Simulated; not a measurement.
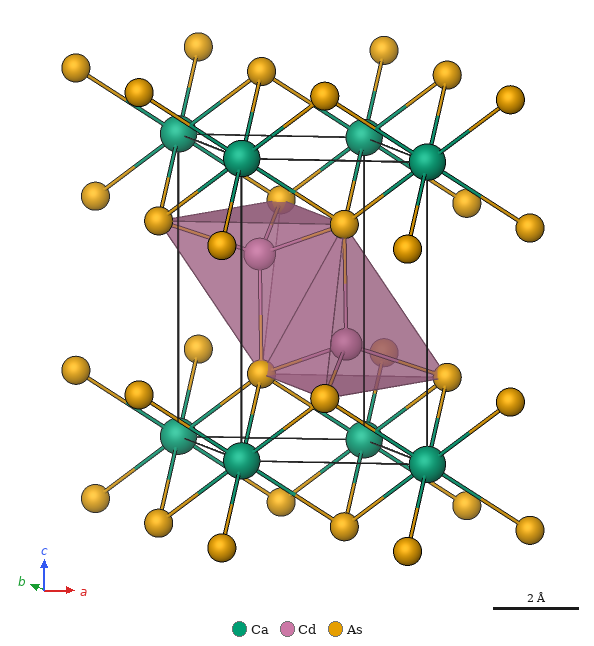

The image is a polyhedral drawing of a crystal, viewed slightly off an axis. The lines enclose the unit cell; boundary atoms appear with their images. Some neighbours outside the box are added.

CaCd₂As₂, a = 4.410 Å, b = 4.312 Å, c = 7.192 Å, α = 90.00°, β = 90.00°, γ = 117.80°. Strictly the space group is P-1 (No. 2, within 0.01 Å). It is a distorted form of a primitive hexagonal structure, space group P-3m1 (No. 164) within 0.45 Å: CaAl₂Si₂ type. The cell started as a structure based on an entry of the Crystallography Open Database. The cell was then strained or its atoms displaced on purpose. An electronic-structure calculation with the program was run on it.

This one geometry was computed with an electronic-structure code (DFT, plane waves, PAW) at three levels of theory: PBE, r2SCAN and HSE06. It was relaxed with r2SCAN and then strained.

### How does the band gap change with the level of theory?

PBE: a gap of 0.11 eV, direct; r2SCAN: a gap of 0.59 eV, direct; HSE06: a gap of 0.79 eV, direct.

### Collect the results in a table.

| level | cutoff (eV) | k-mesh of the run's cell | gap (eV) | pressure (GPa) |
| --- | --- | --- | --- | --- |
| PBE | 420 | 6×6×4 | 0.11 | 1.4 |
| r2SCAN | 500 | 6×6×4 | 0.59 | 0.1 |
| HSE06 | 420 | 6×6×2 | 0.79 | 0.4 |

Gaps are taken on the k-mesh, the band path or extra points of each run.

Wall time of the runs with 5 atoms in the input: PBE single point, 8.5 s; r2SCAN single point, 21 s; HSE06 single point, 2.6 min. They ran on 4 threads of Arm Neoverse V1. Launch command: `dft run input.yaml --threads 4 --pin off --max-ram 4608MiB --backend cpu --events-out ev --progress --plain --runs-dir out`. The times give a sense of scale, and aren't a controlled comparison. The hosts were shared with other jobs. The program was a development build.
